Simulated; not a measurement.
# Two runs on Sb

System: Sb (R-3m, 2 atoms in the cell).
Method of run 1: Kohn-Sham DFT of a periodic cell, BLYP with D3(BJ), built-in PAW, no spin polarisation.

The structure derives from an entry of the Crystallography Open Database. Text and figures count atoms from 1; the logs count them from 0 in places.

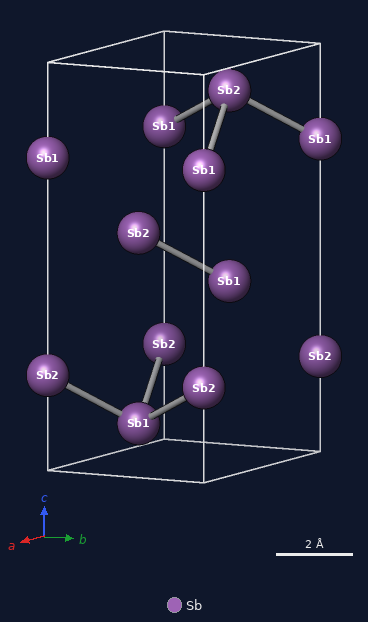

Figure 1. The input geometry (ball-and-stick view of the cell 3 times as large as that of the calculation, set on its symmetry axes, seen at an oblique angle; atoms are numbered from 1 in the order of the input). Near neighbours in the crystal (not all of them lie inside the picture): Sb has 3 Sb at 2.91 Å.

**The input, run 1**
```yaml
crystal:
  lattice:
    - [2.1542, 1.2437279499, 3.758]
    - [-2.1542, 1.2437279499, 3.758]
    - [0.0, -2.4874558998, 3.758]
  atoms:
    - { symbol: Sb, position: [0.76651, 0.76651, 0.76651] }
    - { symbol: Sb, position: [0.23349, 0.23349, 0.23349] }
hamiltonian:
  xc: blyp
  pseudopotentials: { kind: paw }
  dispersion: d3bj
kpoints:
  mp_grid: { grid: [8, 8, 8] }
scf:
  occupations: { method: fermi_dirac, width: 0.05 }
output:
  forces: true
  stress: true
  eigenvalues: true
relax:
  f_tol: 0.01
  max_steps: 40
  cell: { stress_tol: 0.05 }
```

Launched with:
```bash
dft run input.yaml --threads 2 --pin off --max-ram 5632MiB --backend cpu --events-out ev --progress --plain --runs-dir out
```

Hardware: 2 threads of Intel Xeon @ 2.70GHz, 189 GiB of memory available, shared host.

**Output, shortened to warnings, some set-up lines, iterations and results (run 1)**
```
Basis set: ecut = 420 eV, 1195 PW (Γ), exchange–correlation on 64×64×64 points (8 copies of the dense FFT grid, shifted against one another)
Symmetry: 12 space group operations
k-points: 65 of 512
Initial density: superposition of atomic densities (neutral atoms: chi_scale 0, normalization atom), corrected by the library's trained network
[...]
SCF iter   1: F=—  HF=-13004.547122 eV  |F-HF|=—  |Δ(HF+E_count)|=         —  Δρ=6.42e-3  dr2=2.48e-2  ethr=1.77e-3  ⟨swp⟩=6.2  Hψ=6489  notcnv=0
SCF iter   2: F=—  HF=-13004.540969 eV  |F-HF|=—  |Δ(HF+E_count)|=   6.15e-3  Δρ=4.13e-3  dr2=1.17e-2  ethr=8.28e-5  ⟨swp⟩=1.5  Hψ=1830  notcnv=0
SCF iter   3: F=—  HF=-13004.537566 eV  |F-HF|=—  |Δ(HF+E_count)|=   3.40e-3  Δρ=1.05e-3  dr2=7.57e-4  ethr=3.89e-5  ⟨swp⟩=2.6  Hψ=1570  notcnv=0
SCF iter   4: F=—  HF=-13004.537514 eV  |F-HF|=—  |Δ(HF+E_count)|=   5.24e-5  Δρ=2.90e-4  dr2=8.14e-5  ethr=2.52e-6  ⟨swp⟩=2.0  Hψ=2212  notcnv=0
SCF iter   5: F=—  HF=-13004.537544 eV  |F-HF|=—  |Δ(HF+E_count)|=   2.98e-5  Δρ=1.10e-4  dr2=7.75e-6  ethr=2.71e-7  ⟨swp⟩=2.0  Hψ=1564  notcnv=0
[... 33 lines ...]
SCF iter   3: F=—  HF=-13004.540602 eV  |F-HF|=—  |Δ(HF+E_count)|=   1.31e-8  Δρ=7.68e-7  dr2=2.36e-10  ethr=1.05e-11  ⟨swp⟩=3.0  Hψ=2291  notcnv=0
SCF iter   4: F=—  HF=-13004.540602 eV  |F-HF|=—  |Δ(HF+E_count)|=    0.00e0  Δρ=3.23e-7  dr2=7.79e-11  ethr=1.00e-12  ⟨swp⟩=2.4  Hψ=2233  notcnv=0
SCF iter   5: F=-13004.540602 eV  HF=-13004.540602 eV  |F-HF|=3.64e-12  |Δ(HF+E_count)|=  3.82e-11  Δρ=1.45e-7  dr2=1.20e-11  ethr=1.00e-12  ⟨swp⟩=4.4  Hψ=6393  notcnv=0
SCF 6 converged in 5 iterations: F = -13004.540602 eV  dr2 = 1.20e-11
relax step   6: F+E_penalty+E_count = -13004.54060236 eV  Δ(F+E_penalty+E_count) = -2.352e-5 eV  max|allowed force component| = 3.039e-3 eV/Å  Δτ_max = 0.0000 Å  P = +0.010 …
basis re-selected at this cell: Δ(F+E_penalty+E_count) = -2.352e-5 eV, ΔP = -0.000 GPa vs the last step (what re-selecting the basis moved, of the pressure what is left beyond the Pulay correction that the steps carried, after the strain that the cell walked since its last selection, with what the …
SCF converged after 5 iterations
Free energy (F): -13004.540602 eV
Harris-Foulkes:  -13004.540602 eV  (|F-HF|=3.64e-12)
Internal energy: -13004.537592 eV  (E = F + TS)
E sigma→0 (E₀):  -13004.539097 eV
Entropy (-TS):   -0.003010 eV (-1.505 meV/atom)
Fermi energy:    10.531966 eV
--- Per-component energies (eV) ---
  E_band       = -325.898232
  E_kinetic    = 417.106536
  E_local      = -3192.020619  (includes V_loc(G=0)·N_el)
  E_nonlocal   = 717.568542
  E_hartree    = 1450.730600
  E_xc         = -274.064619
  E_vxc        = -188.207895  (∫ρ·V_xc dr)
  E_paw        = -9186.180304  (= ΣΔE_a)
  E_vpaw       = -981.805803  (= ΣTr[D̂ρ^β])
  E_aug_tail   = -0.000003  (compensation charges beyond the density's cutoff)
  E_ewald      = -2935.318837
  E_disp       = -2.216255  (pairwise vdW)
  E_core_change = -0.142634  (= ΣΔE_core)
  E_smearing   = -0.003010  (= −TS)
  E_closure    = -0.000000  (closes the sum)
  Σ components = -13004.540602   (vs F -13004.540602, Δ=0.00e0)
--- Forces (eV/Å), atoms counted from 1 ---
  atom   1  Sb    -0.00000000    -0.00000000    -0.00303887
  atom   2  Sb     0.00000000     0.00000000     0.00303887
  max |Σ_I F_I| component: 2.08e-17 eV/Å
--- Stress (GPa, compression-positive) ---
        0.011320       0.000000      -0.000000
        0.000000       0.011320       0.000000
       -0.000000       0.000000       0.008150
  P = ⅓ Tr σ = 0.0103 GPa (0.103 kbar)
--- Relaxed structure (5 steps of the walk, 5 accepted, 1 SCFs on fresh bases) ---
  F+E_penalty+E_count = -13004.54060236 eV   max|allowed force component| = 3.039e-3 eV/Å   (the final SCF, on the basis selected at the relaxed cell)
  cell:  # Å, volume = 60.5629 Å³
    - [2.16731178809207, 1.2512980442728057, 3.7219758592312195]
    - [-2.16731178809207, 1.2512980442728057, 3.7219758592312195]
[...]
```

Run 2 used a changed input.

**The two runs side by side**

| quantity | run 1 | run 2 |
| --- | --- | --- |
| outcome | converged | converged |
| free energy per atom (eV) | −6502.2703 | −6502.1285 |
| energy per atom, smearing taken to zero (eV) | −6502.2695 | −6502.1278 |
| gap on the mesh (eV) | 0.00 | 0.00 |
| pressure (GPa) | 0.01 | 0.02 |
| volume per atom (Å³) | 30.28 | 31.06 |
| largest force (eV/Å) | 0.003 | 0.002 |
| SCF iterations | 31 | 32 |
| irreducible k-points | 65 | 65 |
| wall time (shared host) | 11 s | 11 s |

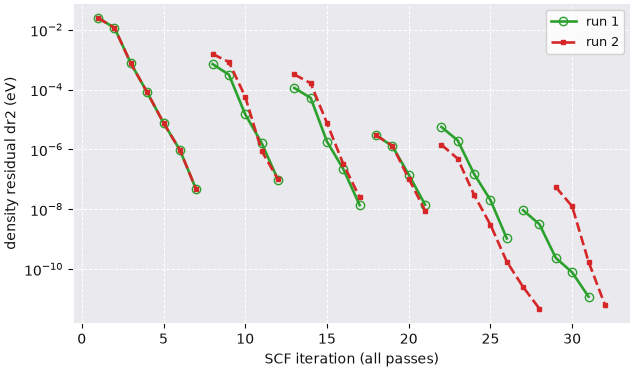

Figure 2. Convergence of the two runs: density residual dr2 against the SCF iteration. A break in a curve parts two SCF passes. Run 1 takes 31 iterations in all, and run 2 takes 32.

What was changed in the input?

The change (lines with − go, lines with + come):
```diff
-  dispersion: d3bj
+  dispersion: d4
```

The total energies belong to different models, so their difference says nothing on which is more stable or more accurate. The volume per atom goes from 30.28 to 31.06 Å³. The SCF takes 32 iterations over all geometry steps against 31.

**Output, shortened to warnings, some set-up lines, iterations and results (run 2)**
```
Basis set: ecut = 420 eV, 1195 PW (Γ), exchange–correlation on 64×64×64 points (8 copies of the dense FFT grid, shifted against one another)
Symmetry: 12 space group operations
k-points: 65 of 512
Initial density: superposition of atomic densities (neutral atoms: chi_scale 0, normalization atom), corrected by the library's trained network
[...]
SCF iter   1: F=—  HF=-13004.257660 eV  |F-HF|=—  |Δ(HF+E_count)|=         —  Δρ=6.42e-3  dr2=2.48e-2  ethr=1.77e-3  ⟨swp⟩=6.2  Hψ=6489  notcnv=0
SCF iter   2: F=—  HF=-13004.251507 eV  |F-HF|=—  |Δ(HF+E_count)|=   6.15e-3  Δρ=4.13e-3  dr2=1.17e-2  ethr=8.28e-5  ⟨swp⟩=1.5  Hψ=1830  notcnv=0
SCF iter   3: F=—  HF=-13004.248104 eV  |F-HF|=—  |Δ(HF+E_count)|=   3.40e-3  Δρ=1.05e-3  dr2=7.57e-4  ethr=3.89e-5  ⟨swp⟩=2.6  Hψ=1570  notcnv=0
SCF iter   4: F=—  HF=-13004.248052 eV  |F-HF|=—  |Δ(HF+E_count)|=   5.24e-5  Δρ=2.90e-4  dr2=8.14e-5  ethr=2.52e-6  ⟨swp⟩=2.0  Hψ=2212  notcnv=0
SCF iter   5: F=—  HF=-13004.248081 eV  |F-HF|=—  |Δ(HF+E_count)|=   2.98e-5  Δρ=1.10e-4  dr2=7.75e-6  ethr=2.71e-7  ⟨swp⟩=2.0  Hψ=1564  notcnv=0
[... 34 lines ...]
SCF iter   2: F=—  HF=-13004.256962 eV  |F-HF|=—  |Δ(HF+E_count)|=   2.42e-8  Δρ=1.31e-5  dr2=1.25e-8  ethr=1.83e-10  ⟨swp⟩=2.3  Hψ=2229  notcnv=0
SCF iter   3: F=—  HF=-13004.256962 eV  |F-HF|=—  |Δ(HF+E_count)|=   4.55e-8  Δρ=1.31e-6  dr2=1.77e-10  ethr=4.17e-11  ⟨swp⟩=2.0  Hψ=1581  notcnv=0
SCF iter   4: F=-13004.256962 eV  HF=-13004.256962 eV  |F-HF|=1.09e-11  |Δ(HF+E_count)|=  3.22e-10  Δρ=1.37e-7  dr2=6.46e-12  ethr=1.00e-12  ⟨swp⟩=7.0  Hψ=6589  notcnv=0
SCF 6 converged in 4 iterations: F = -13004.256962 eV  dr2 = 6.46e-12
relax step   6: F+E_penalty+E_count = -13004.25696230 eV  Δ(F+E_penalty+E_count) = -3.283e-4 eV  max|allowed force component| = 1.542e-3 eV/Å  Δτ_max = 0.0000 Å  P = +0.021 …
basis re-selected at this cell: Δ(F+E_penalty+E_count) = -3.283e-4 eV, ΔP = -0.003 GPa vs the last step (what re-selecting the basis moved, of the pressure what is left beyond the Pulay correction that the steps carried, after the strain that the cell walked since its last selection, with what the …
SCF converged after 4 iterations
Free energy (F): -13004.256962 eV
Harris-Foulkes:  -13004.256962 eV  (|F-HF|=1.09e-11)
Internal energy: -13004.254264 eV  (E = F + TS)
E sigma→0 (E₀):  -13004.255613 eV
Entropy (-TS):   -0.002698 eV (-1.349 meV/atom)
Fermi energy:    10.160415 eV
--- Per-component energies (eV) ---
  E_band       = -335.980956
  E_kinetic    = 416.516889
  E_local      = -3236.353758  (includes V_loc(G=0)·N_el)
  E_nonlocal   = 717.415581
  E_hartree    = 1467.962802
  E_xc         = -273.818117
  E_vxc        = -187.857109  (∫ρ·V_xc dr)
  E_paw        = -9186.064143  (= ΣΔE_a)
  E_vpaw       = -981.628215  (= ΣTr[D̂ρ^β])
  E_aug_tail   = -0.000003  (compensation charges beyond the density's cutoff)
  E_ewald      = -2907.892608
  E_disp       = -1.878274  (pairwise vdW)
  E_core_change = -0.142634  (= ΣΔE_core)
  E_smearing   = -0.002698  (= −TS)
  E_closure    = 0.000000  (closes the sum)
  Σ components = -13004.256962   (vs F -13004.256962, Δ=0.00e0)
--- Forces (eV/Å), atoms counted from 1 ---
  atom   1  Sb    -0.00000000    -0.00000000     0.00154187
  atom   2  Sb     0.00000000     0.00000000    -0.00154187
  max |Σ_I F_I| component: 2.31e-18 eV/Å
--- Stress (GPa, compression-positive) ---
        0.017573       0.000000      -0.000000
        0.000000       0.017573      -0.000000
       -0.000000      -0.000000       0.026968
  P = ⅓ Tr σ = 0.0207 GPa (0.207 kbar)
--- Relaxed structure (5 steps of the walk, 5 accepted, 1 SCFs on fresh bases) ---
  F+E_penalty+E_count = -13004.25696230 eV   max|allowed force component| = 1.542e-3 eV/Å   (the final SCF, on the basis selected at the relaxed cell)
  cell:  # Å, volume = 62.1204 Å³
    - [2.177242982973216, 1.2570318223108097, 3.782942181008786]
    - [-2.177242982973216, 1.2570318223108097, 3.782942181008786]
    - [2.649727406714622e-34, -2.5140636446216194, 3.782942181008786]
  atoms:
    - { symbol: Sb, position: [0.7664919300926057, 0.7664919300926057, 0.7664919300926057] }
[...]
```

For both runs: Points of doubt noted for this run: forces on files of another functional.
